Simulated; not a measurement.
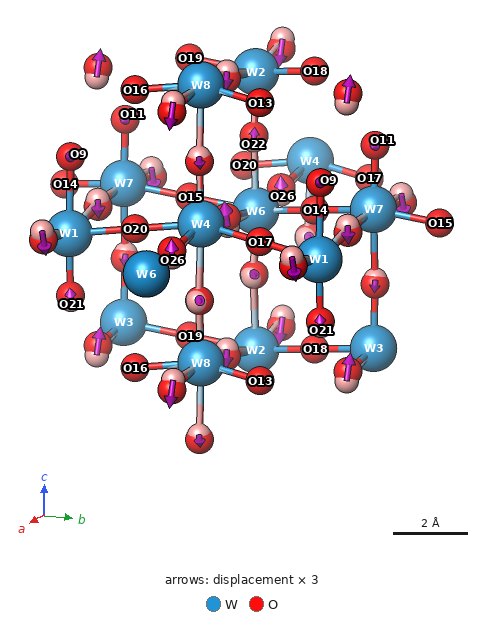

A relaxation of solid WO3 (set up in Pnma). The starting structure is drawn faded, the final one solid; purple arrows show the displacements, magnified 3 times.

The picture is a ball-and-stick view of the atoms within 5.8 Å of the atom that moves most (axes of the cell of the calculation (origin shifted)), seen slightly off an axis.

All numbers below come from an electronic-structure code, DFT, PBE, plane-wave PAW, default files, scalar-relativistic. Set-up: plane-wave cutoff 420 eV; k-point mesh 3 × 3 × 3; occupations fermi dirac; smearing width 0.02 eV; no spin polarisation; atoms relaxed in a fixed cell; force threshold 0.02 eV/Å; at most 60 steps.

**Atoms of which element are displaced furthest, and by how much?**

Oxygen: up to 0.27 Å, against 0.03 Å for tungsten.

**What happened in the run?**

Over 5 accepted moves (6 points after the start) the energy falls by 131 meV per atom. Largest force component: 5.6 eV/Å at the start, 0.013 eV/Å at the end. 1 step only repeated the SCF at the same geometry. The largest moves, 0.27 Å, are those of O atoms. Largest moves by element: O 0.27 Å, W 0.03 Å. The cell stays as it was. Some distances before and after: O–W 1.936 → 1.785 Å, O–W 1.980 → 2.120 Å, O–W 1.900 → 2.035 Å, O–W 1.895 → 1.763 Å. Among the angles between lasting bonds that change: O–W–O 178.6° → 164.5°, W–O–W 166.3° → 179.5°, O–W–O 152.8° → 164.5°. The space group (tolerance 0.01 Å) goes from Pnma (No. 62) to Pbcm (No. 57). Cost: 85 s on 4 threads of Intel(R) Xeon(R) Platinum 8259CL CPU @ 2.50GHz (Skylake/Cascade Lake), with other jobs on the host, peak memory 1.8 GiB.
